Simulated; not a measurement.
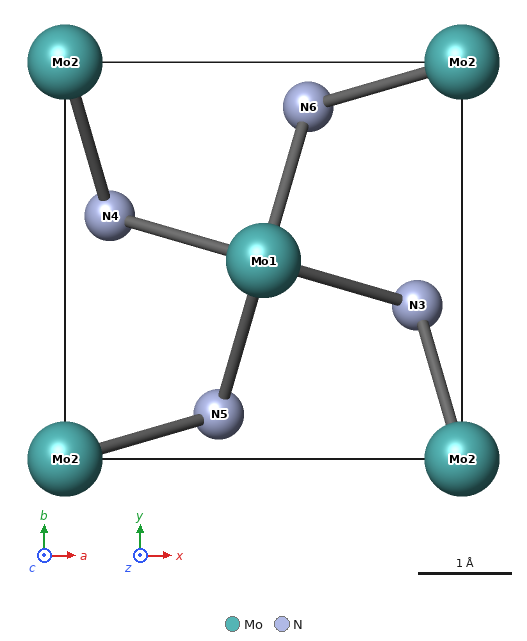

A scan of solid MoN$_{2}$ (P4/mbm): the cell is strained along x and oppositely along y, with the atoms kept at their fractional coordinates. x, y and z are the Cartesian axes of the input. The picture shows the reference cell. Style: ball-and-stick. Shown: the cell of the calculation, repeated 1 × 1 × 3 with one cell outlined, along the c axis.

Level of theory: DFT PBEsol, scalar-relativistic, plane waves, PAW. Settings: plane-wave cutoff 420 eV; k-point mesh 12 × 12 × 18; occupations gaussian; smearing width 0.15 eV; no spin polarisation. Energies (free energies at the smearing named) are counted from the relaxed crystal.

```
Mo N
1.0
     4.28665    0.00000    0.00000
     0.00000    4.28665    0.00000
     0.00000    0.00000    2.72843
Mo N
2 4
Direct
  0.50000 0.50000 0.00000
  0.00000 0.00000 0.00000
  0.88730 0.38730 0.50000
  0.11270 0.61270 0.50000
  0.38730 0.11270 0.50000
  0.61270 0.88730 0.50000
```

Q: What energies does the calculation give (the strain: −0.1500, −0.1125, −0.0750, −0.0375, 0.0000, 0.0187, 0.0375, 0.0562, 0.0750, 0.0937, 0.1125, 0.1312, 0.1500)?

A:
```csv
strain,energy change (meV/atom)
−0.1500,649
−0.1125,380
−0.0750,171
−0.0375,43
0.0000,0
0.0187,11
0.0375,43
0.0562,96
0.0750,171
0.0937,266
0.1125,380
0.1312,507
0.1500,649
```

Points that are alike by symmetry were computed once.

The lowest computed point lies at the strain 0.00 (0 meV/atom). The end points stand at 649 meV/atom (−0.15) and 649 meV/atom (0.15). The distortion takes the space group from P4/mbm to Pbam. At the strain −0.15 the cell of the drawing goes a 4.287 → 3.644 Å, b 4.287 → 4.930 Å.

The computed profile (hollow markers are points alike by symmetry):

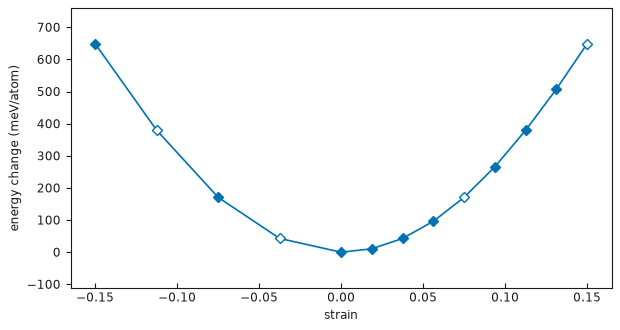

Timing: 9 of the runs behind this (PBEsol single point; inputs of 6 atoms) took 30 to 39 s of wall time each (median 36 s), on one thread of Arm Neoverse V1. Launch command: `dft run input.yaml --threads 1 --pin off --max-ram 2560MiB --backend cpu --events-out ev --progress --plain --runs-dir out`. The hosts were shared, and the program was a development build.
